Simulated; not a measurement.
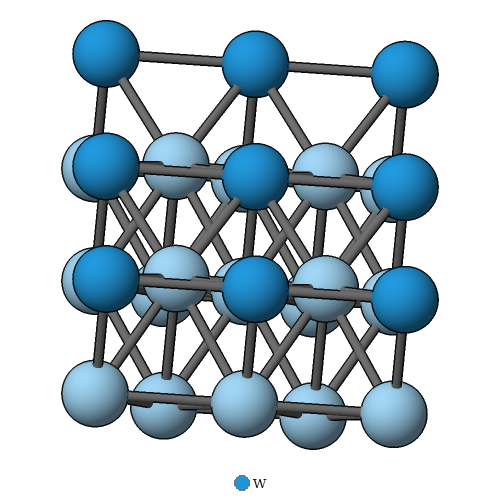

The system is CO on a W(110) slab cut from the Fm-3m phase, its upper half relaxed before the scan (16 atoms of substrate and one adsorbate in a 2 × 2 cell); the picture shows it without the atoms that are moved over the map. 
- CO (O end down) is moved over the surface cell at a fixed height above a rigid substrate; the origin of the map has the adsorbate above W13; the height is held at 3.10 Å.
- Places are given modulo a cell vector. The map is drawn in real space over the plane of the surface.
- The grid has 4 × 4 points; 9 points were computed and 7 follow by symmetry.
- Places are given in fractions of the 1 × 1 surface cell.
- Energies are in meV, from the lowest grid point.
- At a fixed height the lowest place need not be the adsorption site. The runs have no spin polarisation; a magnetic state may lie lower.
- Computed with an electronic-structure code, DFT PBE+D3(BJ), scalar-relativistic, plane waves, PAW. Settings: cutoff 420 eV, k-mesh 5×4×1, gaussian smearing 0.1 eV, no spin polarisation.

Range: position of O17 along the first surface vector from 0.00 to 0.75; position of O17 along the second surface vector from 0.00 to 0.75.

Predict the map.

Answer. The lowest grid point is at (0/4, 1/4) of the cell vectors. The same energy is found at (0/4, 3/4) of the cell vectors. The highest grid point, a bridge site between two W atoms, (2/4, 0/4) of the cell vectors, lies 24.1 meV above the lowest.

```
second ↓, first →  0/4   1/4   2/4   3/4
              3/4  0.0   9.2  18.8   9.2
              2/4  4.5  10.8  17.1  10.8
              1/4  0.0   9.2  18.8   9.2
              0/4  3.8  13.5  24.1  13.5
```

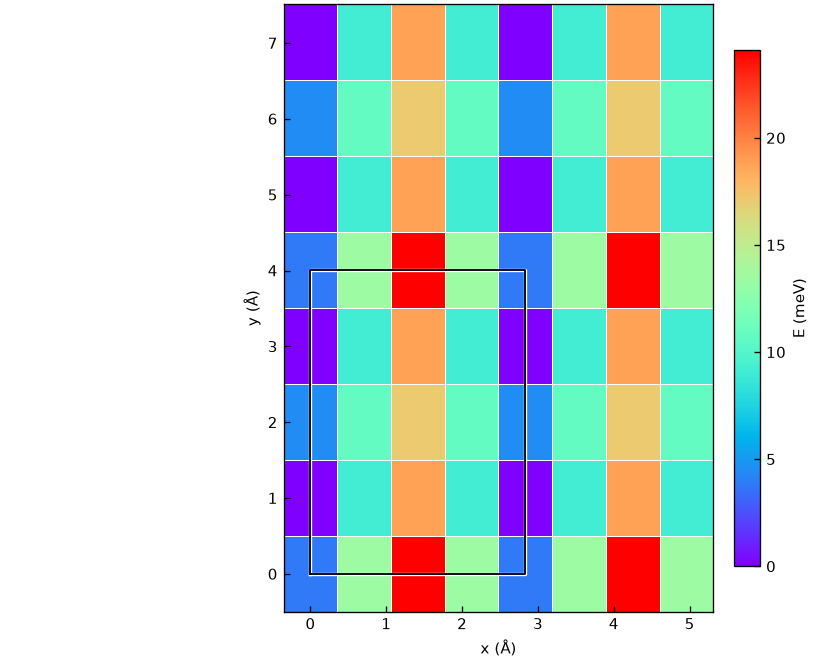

The picture shows one coloured cell a grid point, the outline of one cell of the 2 × 2 shown.

Each point was launched as `dft run input.yaml --threads 4 --pin off --max-ram 12288MiB --backend cpu --events-out ev --progress --plain --runs-dir out`. Time for the 9 points that were run: 19 min on 4 threads of Arm Neoverse N1, with other jobs on the host.

PAW datasets: the set soft_1.
